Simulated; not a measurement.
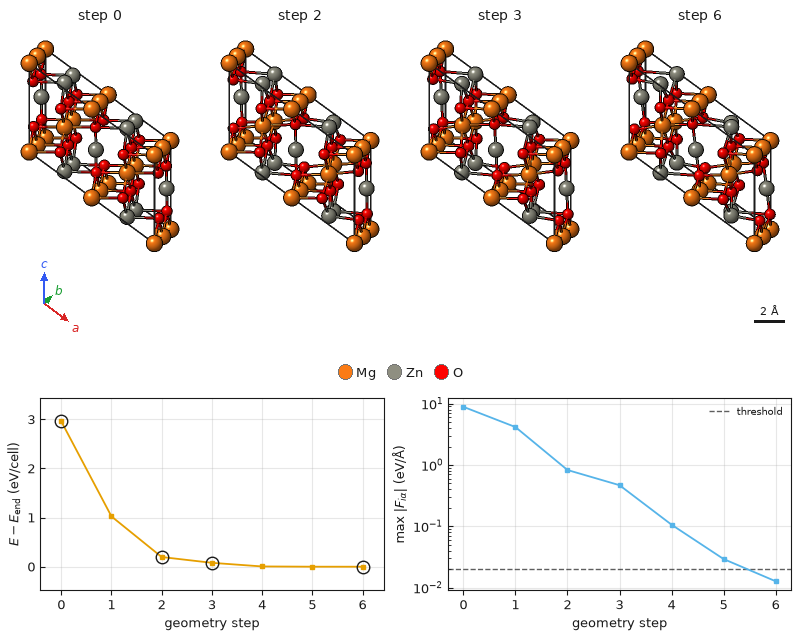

Frames of a relaxation of a defect cell of composition Mg$_{4}$Zn$_{3}$O$_{8}$ (started half-way along a vacancy jump, in the symmetry of that start), marked on the history of the run. The picture is a ball-and-stick view of the conventional cell (2 times the calculation's cell), seen slightly off an axis. Lengths and directions refer to the drawn axes.

The calculation used DFT PBE, scalar-relativistic, plane waves, PAW.

Input
```yaml
crystal:
  lattice:
    - [-3.0416711254, -1.7561096431, 4.9350078645]
    - [3.0416711254, -1.7561096431, 4.9350078645]
    - [0.0, 3.5122192861, 4.9350078645]
  atoms:
    - { symbol: Mg, position: [0.5, 0.5, 0.0] }
    - { symbol: Mg, position: [0.0, 0.0, 0.0] }
    - { symbol: Mg, position: [0.0, 0.5, 0.5] }
    - { symbol: Mg, position: [0.5, 0.0, 0.5] }
    - { symbol: Zn, position: [-0.25, 0.25, 0.5] }
    - { symbol: Zn, position: [0.0, 0.5, 0.0] }
    - { symbol: Zn, position: [0.5, 0.0, 0.0] }
    - { symbol: O, position: [0.2525685126, 0.2525685126, 0.2525685126] }
    - { symbol: O, position: [0.7525685126, 0.7525685126, 0.2525685126] }
    - { symbol: O, position: [0.7525685126, 0.2525685126, 0.7525685126] }
    - { symbol: O, position: [0.2525685126, 0.7525685126, 0.7525685126] }
    - { symbol: O, position: [0.7474314874, 0.7474314874, 0.7474314874] }
    - { symbol: O, position: [0.2474314874, 0.2474314874, 0.7474314874] }
    - { symbol: O, position: [0.2474314874, 0.7474314874, 0.2474314874] }
    - { symbol: O, position: [0.7474314874, 0.2474314874, 0.2474314874] }
basis:
  ecutwfc: 420
kpoints:
  mp_grid: { grid: [6, 6, 6] }
hamiltonian:
  xc: pbe
scf:
  occupations: { method: gaussian, width: 0.05 }
output:
  forces: true
  stress: true
  eigenvalues: true
  write_density: true
  write_potential: true
  elf: true
  volumetric_format: npy
relax:
  adjacent_minimum: "off"
  f_tol: 0.02
  max_steps: 60
  escape_saddle: false
```

Run as
```bash
dft run input.yaml --threads 4 --pin off --max-ram 9216MiB --backend cpu --events-out ev --progress --plain --runs-dir out
```

> Describe the path.

The largest moves, 0.30 Å, are those of Zn6 and Zn7. Zn7 goes along [2 0 3]. By element the largest moves are Zn 0.30 Å, O 0.30 Å, Mg 0.17 Å. The cell stays as it was. Some distances before and after: Zn6–O15 2.168 → 2.658 Å, Zn5–O10 1.545 → 1.773 Å, Zn6–O11 2.168 → 1.965 Å, Mg3–Zn5 2.619 → 2.792 Å. Bond angles that change, for instance: Mg4–O11–Zn6 178.3° → 161.6°, O8–Zn6–O12 180.0° → 163.7°, O11–Zn6–O12 90.9° → 103.2°. The energy falls by 2.960 eV per cell of the calculation in 6 geometry steps. Largest force component: 8.9 eV/Å at the start, 0.013 eV/Å at the end. From step 0 to 2: O atoms move most (0.19 Å), energy −2.762 eV per cell of the calculation. From step 2 to 3: O atoms move most (0.08 Å), energy −0.118 eV per cell of the calculation. From step 3 to 6: O atoms move most (0.14 Å), energy −79.2 meV per cell of the calculation.

Limits of the set-up: the periodic images lie only 6.1 Å apart, so the values are limited by the cell's size.

Cost: the PBE relaxation behind this (15 atoms in its input) took 2.5 min on 4 threads of Arm Neoverse V1, with a peak memory of 1 GiB. The host was shared with other jobs. The program was a development build.
